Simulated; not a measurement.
**Two runs on MoN$_{2}$**

System: MoN$_{2}$ (P4/mbm, 6 atoms in the cell).
Method of run A: DFT PBE, scalar-relativistic, plane waves, PAW, no spin polarisation.

The structure derives from a Materials Project entry. Text and figures count atoms from 1; the logs count them from 0 in places.

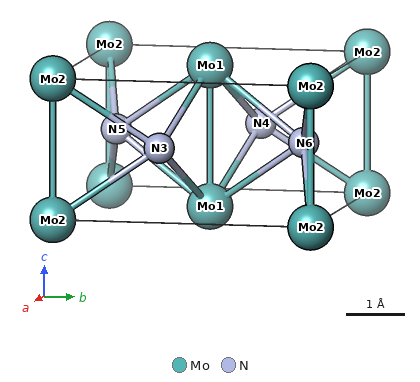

The input geometry (ball-and-stick view of the cell of the calculation, seen slightly off an axis; atoms are numbered from 1 in the order of the input). Near neighbours in the crystal (not all of them lie inside the picture): Mo has 2 Mo at 2.47 Å and 8 N at 2.22 Å; N has 4 Mo at 2.22 Å and 1 N at 1.45 Å.

**Input file, run A**
```yaml
crystal:
  lattice:
    - [4.5742713386, 0.0, 0.0]
    - [0.0, 4.5742713386, 0.0]
    - [0.0, 0.0, 2.4693195297]
  atoms:
    - { symbol: Mo, position: [0.5, 0.5, 0.0] }
    - { symbol: Mo, position: [0.0, 0.0, 0.0] }
    - { symbol: "N", position: [0.8879039728, 0.3879039728, 0.5] }
    - { symbol: "N", position: [0.1120960272, 0.6120960272, 0.5] }
    - { symbol: "N", position: [0.3879039728, 0.1120960272, 0.5] }
    - { symbol: "N", position: [0.6120960272, 0.8879039728, 0.5] }
basis:
  ecutwfc: 420
kpoints:
  mp_grid: { grid: [12, 12, 20] }
hamiltonian:
  xc: pbe
scf:
  occupations: { method: gaussian, width: 0.15 }
output:
  forces: true
  stress: true
  eigenvalues: true
```

Launched with:
```bash
dft run input.yaml --threads 1 --pin off --max-ram 2560MiB --backend cpu --events-out ev --progress --plain --runs-dir out
```

Hardware: 1 thread of Intel Xeon (Granite Rapids), 192 GiB of memory available, shared host.

**Output, shortened to warnings, some set-up lines, iterations and results (run A)**
```
Basis set: ecut = 420 eV, 1009 PW (Γ), exchange–correlation on 64×64×36 points (8 copies of the dense FFT grid, shifted against one another)
Symmetry: 16 space group operations
k-points: 308 of 2880
Initial density: superposition of atomic densities (neutral atoms: chi_scale 0, normalization atom), corrected by the library's trained network
[...]
SCF iter   1: F=—  HF=-11445.686219 eV  |F-HF|=—  |Δ(HF+E_count)|=         —  Δρ=1.07e-2  dr2=4.81e-2  ethr=1.77e-3  ⟨swp⟩=5.1  Hψ=38228  notcnv=0
SCF iter   2: F=—  HF=-11445.680697 eV  |F-HF|=—  |Δ(HF+E_count)|=   5.52e-3  Δρ=5.66e-3  dr2=1.57e-2  ethr=1.00e-4  ⟨swp⟩=1.0  Hψ=11707  notcnv=0
SCF iter   3: F=—  HF=-11445.677620 eV  |F-HF|=—  |Δ(HF+E_count)|=   3.08e-3  Δρ=8.79e-4  dr2=4.21e-4  ethr=3.27e-5  ⟨swp⟩=2.2  Hψ=13417  notcnv=0
SCF iter   4: F=—  HF=-11445.677549 eV  |F-HF|=—  |Δ(HF+E_count)|=   7.15e-5  Δρ=2.36e-4  dr2=2.00e-5  ethr=8.76e-7  ⟨swp⟩=2.3  Hψ=13841  notcnv=0
SCF iter   5: F=—  HF=-11445.677567 eV  |F-HF|=—  |Δ(HF+E_count)|=   1.80e-5  Δρ=4.69e-5  dr2=6.52e-7  ethr=4.16e-8  ⟨swp⟩=2.7  Hψ=15258  notcnv=0
SCF iter   6: F=-11445.677568 eV  HF=-11445.677568 eV  |F-HF|=1.26e-8  |Δ(HF+E_count)|=   5.95e-7  Δρ=8.10e-6  dr2=2.23e-8  ethr=2.08e-10  ⟨swp⟩=7.2  Hψ=38179  notcnv=0
SCF 1 converged in 6 iterations: F = -11445.677568 eV  dr2 = 2.23e-8
SCF converged after 6 iterations
Free energy (F): -11445.677568 eV
Harris-Foulkes:  -11445.677568 eV  (|F-HF|=1.26e-8)
Internal energy: -11445.652301 eV  (E = F + TS)
E sigma→0 (E₀):  -11445.664934 eV
Entropy (-TS):   -0.025266 eV (-4.211 meV/atom)
Fermi energy:    18.782631 eV
--- Per-component energies (eV) ---
  E_band       = -11.424772
  E_kinetic    = 1408.630416
  E_local      = -2047.957253  (includes V_loc(G=0)·N_el)
  E_nonlocal   = 468.086161
  E_hartree    = 643.379935
  E_xc         = -607.963235
  E_vxc        = -764.856540  (∫ρ·V_xc dr)
  E_paw        = -6909.893166  (= ΣΔE_a)
  E_vpaw       = -362.088359  (= ΣTr[D̂ρ^β])
  E_aug_tail   = 0.000360  (compensation charges beyond the density's cutoff)
  E_ewald      = -4399.935519
  E_smearing   = -0.025266  (= −TS)
  E_closure    = 0.000000  (closes the sum)
  Σ components = -11445.677568   (vs F -11445.677568, Δ=0.00e0)
--- Forces (eV/Å), atoms counted from 1 ---
  atom   1  Mo    -0.00000000    -0.00000000     0.00000000
  atom   2  Mo     0.00000000     0.00000000     0.00000000
  atom   3  N      0.94934806     0.94934806     0.00000000
  atom   4  N     -0.94934806    -0.94934806     0.00000000
  atom   5  N      0.94934806    -0.94934806     0.00000000
  atom   6  N     -0.94934806     0.94934806     0.00000000
  max |Σ_I F_I| component: 1.11e-16 eV/Å
--- Stress (GPa, compression-positive) ---
      -26.742963       0.000000       0.000000
        0.000000     -26.742963       0.000000
        0.000000       0.000000      70.713051
  P = ⅓ Tr σ = 5.7424 GPa (57.424 kbar)
```

The input of run B differs as follows (lines with − go, lines with + come):
```diff
+  mixing: { algorithm: broyden, beta: 0.95, ndim: 1, preconditioner: none }
+  max_iter: 75
```

Predict how the results change.

Both reach the same energy, so the change doesn't alter the result. The SCF takes 17 iterations against 6. On the same kind of shared host run B took about 2 times as long.

**Output, shortened to warnings, some set-up lines, iterations and results (run B)**
```
Basis set: ecut = 420 eV, 1009 PW (Γ), exchange–correlation on 64×64×36 points (8 copies of the dense FFT grid, shifted against one another)
Symmetry: 16 space group operations
k-points: 308 of 2880
Initial density: superposition of atomic densities (neutral atoms: chi_scale 0, normalization atom), corrected by the library's trained network
[...]
SCF iter   1: F=—  HF=-11445.686238 eV  |F-HF|=—  |Δ(HF+E_count)|=         —  Δρ=1.07e-2  dr2=4.81e-2  ethr=1.77e-3  ⟨swp⟩=5.1  Hψ=38228  notcnv=0
SCF iter   2: F=—  HF=-11445.746025 eV  |F-HF|=—  |Δ(HF+E_count)|=   5.98e-2  Δρ=2.22e-2  dr2=3.95e-1  ethr=1.00e-4  ⟨swp⟩=2.0  Hψ=19791  notcnv=0  defer=335  κ⁻¹=1.0e0(r=1)
SCF iter   3: F=—  HF=-11445.681744 eV  |F-HF|=—  |Δ(HF+E_count)|=   6.43e-2  Δρ=5.85e-3  dr2=2.09e-2  ethr=1.00e-4  ⟨swp⟩=2.0  Hψ=16666  notcnv=0  defer=335  κ⁻¹=1.0e0(r=1)
SCF iter   4: F=—  HF=-11445.678208 eV  |F-HF|=—  |Δ(HF+E_count)|=   3.54e-3  Δρ=1.90e-3  dr2=1.54e-3  ethr=4.35e-5  ⟨swp⟩=2.5  Hψ=18029  notcnv=0  defer=4  κ⁻¹=1.0e0(r=1)
SCF iter   5: F=—  HF=-11445.678263 eV  |F-HF|=—  |Δ(HF+E_count)|=   5.54e-5  Δρ=2.12e-3  dr2=3.73e-3  ethr=3.21e-6  ⟨swp⟩=2.0  Hψ=15996  notcnv=0  defer=2  κ⁻¹=1.0e0(r=1)
[... 8 lines ...]
SCF iter  14: F=—  HF=-11445.677568 eV  |F-HF|=—  |Δ(HF+E_count)|=   1.74e-7  Δρ=2.27e-5  dr2=2.69e-7  ethr=1.71e-9  ⟨swp⟩=2.0  Hψ=15920  notcnv=0  defer=1  κ⁻¹=1.0e0(r=1)
SCF iter  15: F=—  HF=-11445.677568 eV  |F-HF|=—  |Δ(HF+E_count)|=   1.69e-7  Δρ=4.58e-5  dr2=1.63e-6  ethr=5.61e-10  ⟨swp⟩=2.0  Hψ=15982  notcnv=0  defer=1  κ⁻¹=1.0e0(r=1)
SCF iter  16: F=—  HF=-11445.677568 eV  |F-HF|=—  |Δ(HF+E_count)|=   2.05e-7  Δρ=2.43e-5  dr2=3.28e-7  ethr=5.61e-10  ⟨swp⟩=2.0  Hψ=15753  notcnv=0  defer=1  κ⁻¹=1.0e0(r=1)
SCF iter  17: F=-11445.677568 eV  HF=-11445.677568 eV  |F-HF|=1.95e-8  |Δ(HF+E_count)|=   6.21e-8  Δρ=6.14e-6  dr2=2.35e-8  ethr=2.08e-10  ⟨swp⟩=5.5  Hψ=38389  notcnv=0
SCF 1 converged in 17 iterations: F = -11445.677568 eV  dr2 = 2.35e-8
SCF converged after 17 iterations
Stability not checked: this state was not tested for a lower state beside it, because the mixer in use, unlike msr1, does not test its closes by its own steps (another_mixer; see scf.mixing.algorithm and scf.lower_state_search)
Free energy (F): -11445.677568 eV
Harris-Foulkes:  -11445.677568 eV  (|F-HF|=1.95e-8)
Internal energy: -11445.652301 eV  (E = F + TS)
E sigma→0 (E₀):  -11445.664934 eV
Entropy (-TS):   -0.025267 eV (-4.211 meV/atom)
Fermi energy:    18.782647 eV
--- Per-component energies (eV) ---
  E_band       = -11.423585
  E_kinetic    = 1408.630065
  E_local      = -2047.955793  (includes V_loc(G=0)·N_el)
  E_nonlocal   = 468.085873
  E_hartree    = 643.378933
  E_xc         = -607.963205
  E_vxc        = -764.856504  (∫ρ·V_xc dr)
  E_paw        = -6909.893013  (= ΣΔE_a)
  E_vpaw       = -362.088259  (= ΣTr[D̂ρ^β])
  E_aug_tail   = 0.000360  (compensation charges beyond the density's cutoff)
  E_ewald      = -4399.935519
  E_smearing   = -0.025267  (= −TS)
  E_closure    = -0.000000  (closes the sum)
  Σ components = -11445.677568   (vs F -11445.677568, Δ=0.00e0)
--- Forces (eV/Å), atoms counted from 1 ---
  atom   1  Mo     0.00000000    -0.00000000     0.00000000
  atom   2  Mo     0.00000000     0.00000000     0.00000000
  atom   3  N      0.94935332     0.94935332     0.00000000
  atom   4  N     -0.94935332    -0.94935332     0.00000000
  atom   5  N      0.94935332    -0.94935332     0.00000000
  atom   6  N     -0.94935332     0.94935332     0.00000000
  max |Σ_I F_I| component: 3.33e-16 eV/Å
--- Stress (GPa, compression-positive) ---
      -26.742866       0.000000       0.000000
        0.000000     -26.742866       0.000000
        0.000000       0.000000      70.713190
  P = ⅓ Tr σ = 5.7425 GPa (57.425 kbar)
```

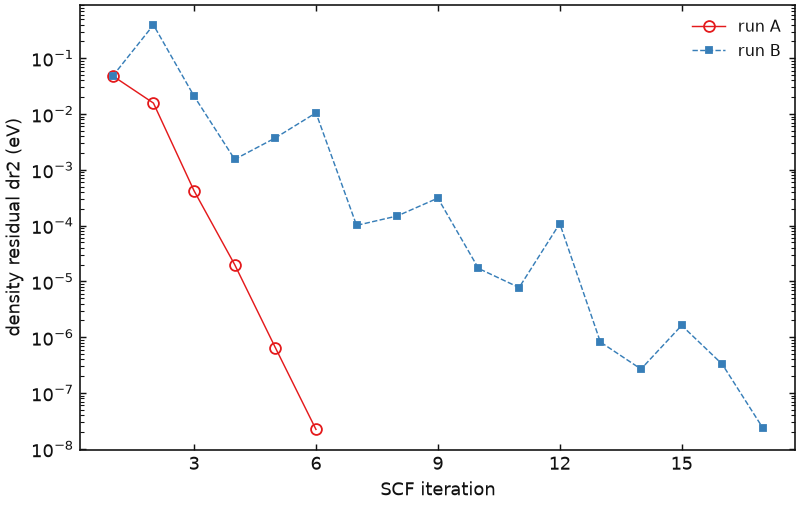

Convergence of the two runs: density residual dr2 against the SCF iteration. Run A takes 6 iterations in all, and run B takes 17.

**The two runs side by side**

| quantity | run A | run B |
| --- | --- | --- |
| outcome | converged | converged |
| free energy per atom (eV) | −1907.6129 | −1907.6129 |
| energy per atom, smearing taken to zero (eV) | −1907.6108 | −1907.6108 |
| gap on the mesh (eV) | 0.00 | 0.00 |
| pressure (GPa) | 5.74 | 5.74 |
| largest force (eV/Å) | 1.343 | 1.343 |
| SCF iterations | 6 | 17 |
| irreducible k-points | 308 | 308 |
| plane waves at Γ | 1009 | 1009 |
| wall time (shared host) | 10 s | 21 s |

For run B: The input was spoiled on purpose: mixing far too strong (`scf.mixing`). It hardly changed the energy here: the run converged to that of the sound run within 1 meV per atom.
